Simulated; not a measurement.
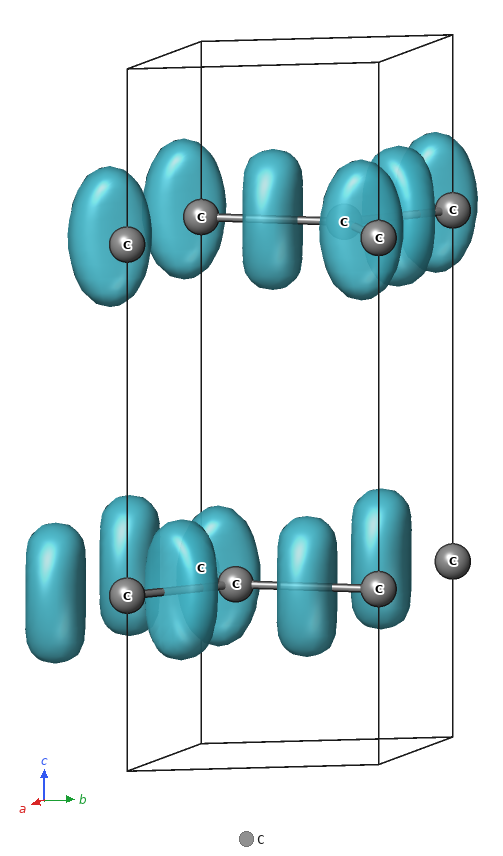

*C. Isosurface of the electron localisation function at 0.8 (cyan), seen slightly off an axis. Only the valence region is drawn (cores and ρ < 0.01 e/Å³ removed). Sticks mark near contacts.*

Space group P6₃/mmc.

Computed with an electronic-structure code, DFT PBE+D3(BJ), scalar-relativistic, plane waves, PAW.

```
C
1.0
     2.46498    0.00000    0.00000
    -1.23249    2.13474    0.00000
     0.00000    0.00000    6.73843
C
4
Cartesian
  0.0000 0.0000 5.0538
  0.0000 0.0000 1.6846
  0.0000 1.4232 5.0538
  1.2325 0.7116 1.6846
```

Question: Identify the bonds, lone pairs and shells in this picture.

Answer: The surface consists of six regions between bonded C–C atoms, counted in one cell of 4 atoms. Any copies at cell faces, edges or corners count once.

Values along some short contacts:
C–C (1.42 Å): the ELF peaks at about 0.95 between the atoms.

Timing: a run of the PBE+D3(BJ) cell relaxation behind this (4 atoms in its input) needed 53 s on one thread of Arm Neoverse V2. The host was shared, and the program was a development build.
